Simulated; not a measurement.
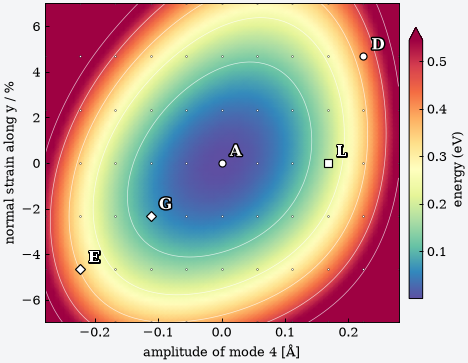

SiO2 (P4_2/mnm, No. 136; 6 atoms in the cell). The energy is mapped over a normal mode and a strain (zone-centre modes of the 6-atom cell of this scan) (x along [1 0 0], y along [0 1 0], z along [0 0 1] of the conventional cell). First axis: amplitude of mode 4 (222 cm⁻¹), largest displacement in the unstrained cell. Second axis: normal strain along y. Nothing is relaxed (the pattern is fixed in fractional coordinates). Grid: 11 × 7 points; 72 points were computed and 5 follow by symmetry. Points are written as (first, second). Energies are in eV per cell, from the lowest grid point. The calculation used DFT PBE, scalar-relativistic, plane waves, PAW. Settings: cutoff 520 eV, k-mesh 6×6×8 in the order of the run's cell vectors, gaussian smearing 0.05 eV, no spin polarisation.

In the figure: a smooth colour map with a few white contour lines, dots at the grid points, one colour for all values above the top of the scale, lettered points. Between grid points the surface is interpolated.

Rank the lettered points by energy, lowest first.

Answer. A (0.00 eV), G (0.08 eV), L (0.18 eV), E (0.36 eV), D (0.40 eV).

What kind of point is each of A, D, E, L: minimum, saddle, maximum or slope?

Answer. A: minimum; D: on a slope; E: on a slope; L: on a slope. (In these two coordinates alone; a stationary point may lie a little off the grid point.)

PAW datasets: the set soft_1.

The run behind this (6 atoms in its input) needed 3.8 min of wall time on 2 threads of AMD EPYC 7R43 (Zen 3). Command: `dft run input.yaml --threads 2 --pin off --max-ram 4096MiB --backend cpu --events-out ev --progress --plain --runs-dir out`. The host was shared, and the program was a development build.
